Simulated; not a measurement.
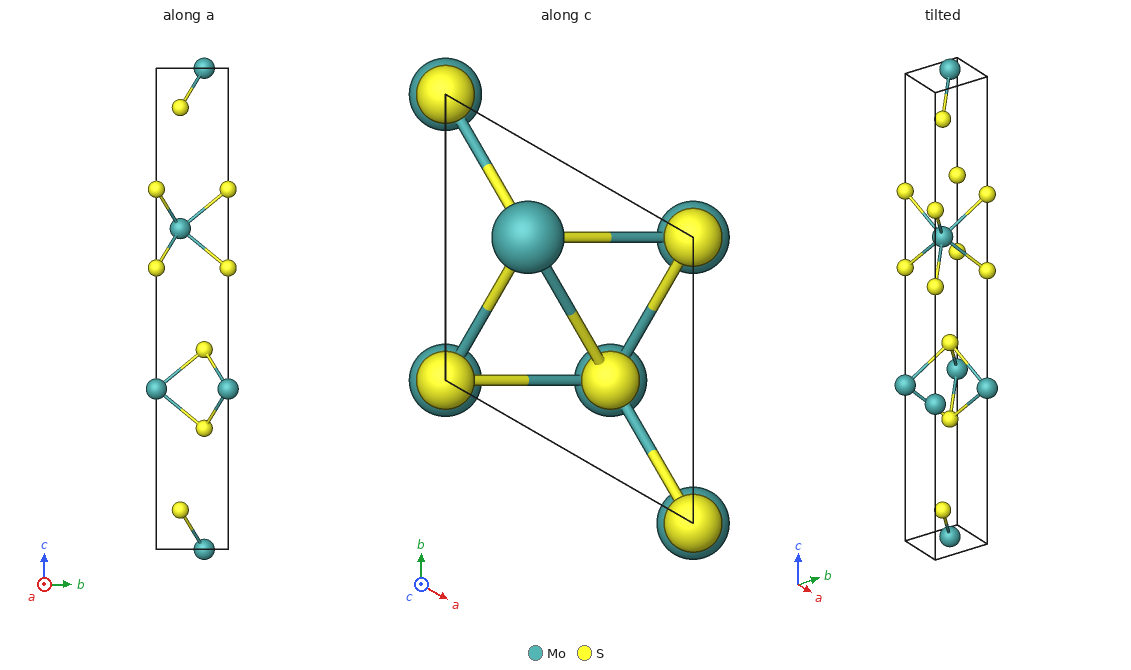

The figure gives a ball-and-stick picture of the atoms, viewed along the a axis, along the c axis and slightly off an axis. The conventional unit cell is outlined; an atom on or near a face, edge or corner is repeated at each equivalent position.

Contacts drawn as bonds: Mo–S up to 2.98 Å (cut-off distances).

> What is the chemical formula?

MoS2. The cell holds 3 Mo, 6 S, counting shared atoms by their share.

> What kind of lattice is this?

Rhombohedral (trigonal R) lattice; the crystal system is trigonal.

> Determine the space group.

R3m (No. 160), with Mo on 3a, S on 3a and S on 3a.

> What are the neighbours of Mo?

Six S in a trigonal prismatic arrangement. Some metal-metal contacts may not be counted.

> What does the coordination shell of S look like?

Three Mo in a trigonal pyramidal arrangement.

> What extended units do the bonds make?

The contacts within bonding distance build MoS2 layers parallel to (001).

It goes back to a structure based on an entry of the Crystallography Open Database. Earlier steps of the study, as a rule a relaxation of our own, may have changed the cell and positions, so they can lie some per cent off the listed ones. An electronic-structure calculation with the program was run on it.

At this level of theory the run's own cell isn't at rest (compressed, at 4 GPa and forces up to 1.0 eV/Å), so its distances can differ from those at equilibrium, the more so the softer the solid.

Time and hardware: a run of the PBEsol single point behind this (3 atoms in its input) took 36 s of wall time on one thread of Intel Xeon at 2.5 GHz (Skylake/Cascade Lake), with a peak memory of 0.38 GiB. The command was `dft run input.yaml --threads 1 --pin off --max-ram 2560MiB --backend cpu --events-out ev --progress --plain --runs-dir out`. The host was shared with other jobs. The program was a development build.
